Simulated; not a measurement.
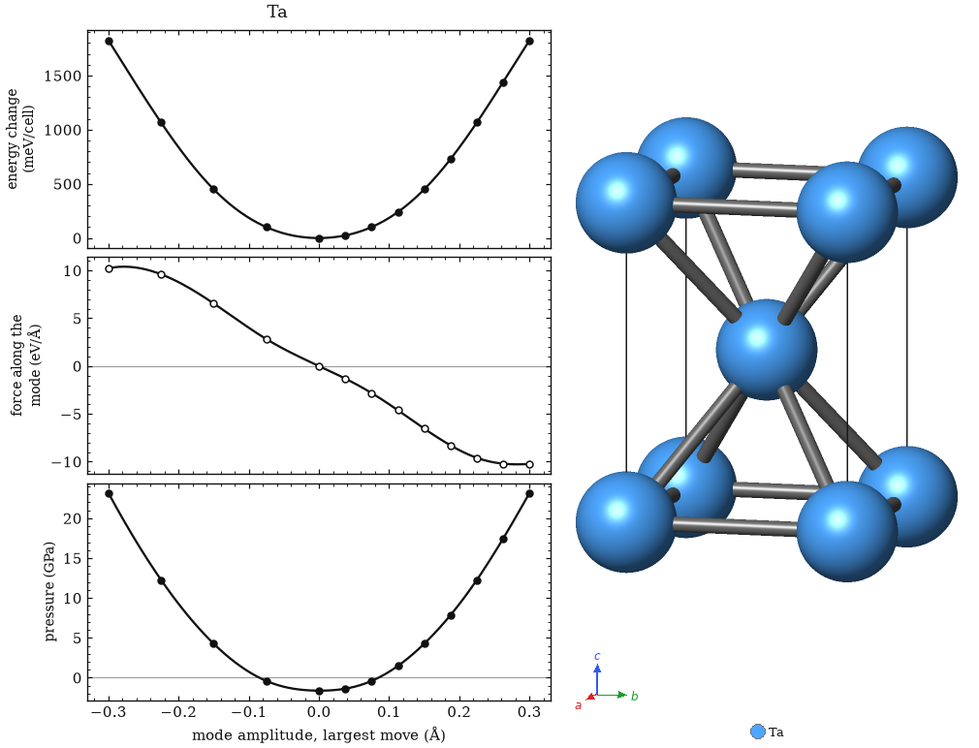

The picture above shows the energy change, force along the mode and pressure against mode amplitude for Ta, space group Fm-3m (No. 225). The cell is drawn beside the plot.

The given structure:
```
CELL_PARAMETERS angstrom
0.00000 -2.11000 -2.11000
0.00000 2.11000 -2.11000
4.22000 0.00000 0.00000
ATOMIC_POSITIONS crystal
Ta 0.50000 0.50000 0.50000
Ta 0.00000 0.00000 0.00000
```

Displacement pattern for amplitude 1 (x, y, z for each atom, in the order of the cell):
| atom | x | y | z |
| --- | --- | --- | --- |
| Ta1 | 1.00 | 0.00 | 0.00 |
| Ta2 | −1.00 | 0.00 | 0.00 |

Computed with an electronic-structure code: a normal mode of the cell frozen into a crystal at growing amplitude, by plane-wave density functional theory with PAW datasets, free energies less that of the undisturbed cell, pressure positive in compression; scalar-relativistic. Level: r2SCAN, no spin polarisation.

wave cutoff 500 eV; k mesh 16×16×12; occupations Gaussian; smearing width 0.15 eV; k shift (0, 0, 0) (mesh steps); start as given.

The points at mode amplitude −0.225, −0.075, 0.15 and 0.3 follow from computed ones by symmetry.

Q: Is the starting structure at a minimum along this coordinate?

A: Yes: the energy rises on both sides of the starting structure, which is therefore a minimum along this path.

Q: How does the force along the mode vary with mode amplitude?

A: It falls from 10.2 eV/Å at mode amplitude −0.3000 Å to −10.2 eV/Å at 0.3000 Å, and changes sign near 0.000 Å.

Q: What does the pressure do across the range?

A: It goes from 23.2 GPa at mode amplitude −0.3000 Å to 23.2 GPa at 0.3000 Å, not monotonically, with a low of −1.6 GPa at 0.0000 Å, and changes sign near −0.082 Å and 0.083 Å.

Note: reference crystal is not relaxed.

Cost: 9 of the runs behind this (r2SCAN single point; inputs of 2 atoms) took 19 to 26 s of wall time each (median 22 s), on 2 threads of Intel Xeon at 2.5 GHz (Skylake/Cascade Lake). Launch command: `dft run input.yaml --threads 2 --pin off --max-ram 5120MiB --backend cpu --events-out ev --progress --plain --runs-dir out`. The hosts were shared, and the program was a development build.
